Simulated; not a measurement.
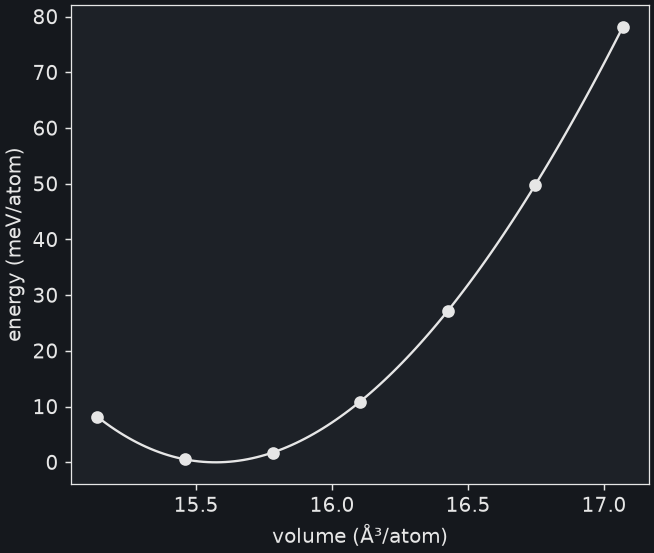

The figure shows the energy against volume for NbP, space group I4_1md (No. 109).

Cell as given: a = 6.210 Å, b = 6.210 Å, c = 6.210 Å, α = 148.70°, β = 148.70°, γ = 44.85°; 4 atoms.

Method: all-electron LAPW DFT, no spin polarisation; energies at scaled volumes of the given cell, shape and fractions fixed, counted from the fit's minimum, third-order Birch-Murnaghan fit. Level: PBEsol.

k mesh 11×11×11; occupations Fermi–Dirac; smearing width 0.05 eV; potentials all electron LAPW, scalar relativistic; program settings basis error eV/atom 0.001.

The numbers behind the figure:

```csv
volume (Å³/atom),energy (meV/atom)
15.14,8.18
15.46,0.54
15.78,1.75
16.10,10.89
16.43,27.16
16.75,49.81
17.07,78.16
```

Caveats: shape and atomic fractions are frozen while scaling, which makes layered, chain and framework solids too stiff.

A run of the PBEsol equation of state behind this (4 atoms in its input) took 15 min of wall time on 2 threads of Intel Xeon at 2.5 GHz (Skylake/Cascade Lake). The host was shared, so the time is rough. The program was a development build.
